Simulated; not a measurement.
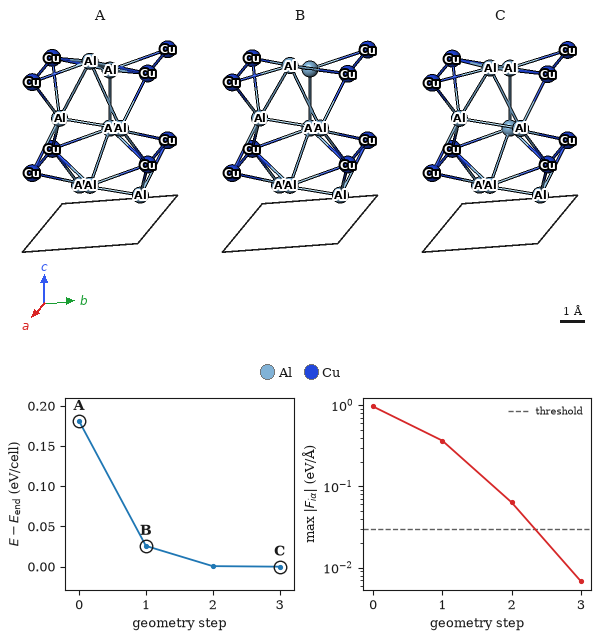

Frames of a constrained relaxation of a slab of composition Al$_{2}$Cu (cut from the I4/mcm phase), marked on the history of the run. Style: ball-and-stick. Shown: the cell of the calculation, outlined in the plane, without the vacuum, from a free direction.

Case: clean slab, lower half held. The slab is the (1 1 0) face of Al2Cu. 6 atoms are held fixed.

Computed with DFT PBEsol, scalar-relativistic, plane waves, PAW. Set-up: plane-wave cutoff 420 eV; k-point mesh 7 × 7 × 1; occupations gaussian; smearing width 0.1 eV; no spin polarisation; dipole correction; atoms relaxed in a fixed cell; force threshold 0.03 eV/Å; at most 70 steps.

Question: What happens along the run?

Answer: The atom that moves furthest is an Al atom (0.31 Å along the normal (−c)). Largest moves by element: Al 0.31 Å, Cu 0.03 Å. The cell stays as it was. Some distances before and after: Al–Al 3.188 → 2.919 Å, Al–Al 2.862 → 2.668 Å, Al–Al 2.701 → 2.791 Å, Al–Cu 2.557 → 2.488 Å. Among the angles between lasting bonds that change: Al–Al–Al 115.0° → 129.6°, Cu–Al–Cu 145.0° → 157.2°, Al–Al–Cu 103.7° → 110.8°. The energy falls by 0.181 eV per cell of the calculation in 3 geometry steps. Largest force component left free by the constraints: 0.97 eV/Å at the start, 0.0068 eV/Å at the end. The run took 2 min on 2 threads of Arm Neoverse V2 (shared host), peak memory 0.9 GiB. From step 0 to 1: an Al atom moves most (0.20 Å), energy −0.155 eV per cell of the calculation. From step 1 to 3: an Al atom moves most (0.11 Å), energy −25.8 meV per cell of the calculation.
